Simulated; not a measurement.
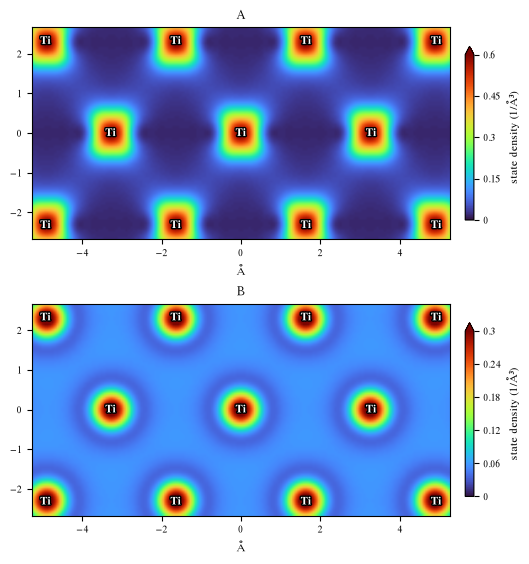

Ti: densities of the states in two energy windows, on the (011̄) plane of the conventional cell.

Space group Im-3m; the calculation finds a residual pressure of about −2 GPa at this fixed cell. This isn't the usual form at ambient conditions.

Method: DFT PBE, scalar-relativistic, plane waves, PAW.

The plotted fields are those of the smooth pseudo-waves, so they aren't physical inside the PAW spheres.

Question: The windows, about the Fermi level, are −3.9 to −2.0 eV and 0.0 to +1.2 eV. Which panel shows which?

Answer: Panel A: 0.0 to +1.2 eV, the empty states just over the Fermi level, mainly Ti 3d (95 %).
Panel B: −3.9 to −2.0 eV, the middle third of the occupied valence band, mainly Ti 4s (55 %) and Ti 3d (45 %).
The characters are Löwdin shares on a minimal set of atomic orbitals.

Run time: 1 s on 2 threads of Arm Neoverse V2, on a shared host, peak memory 0.28 GiB.
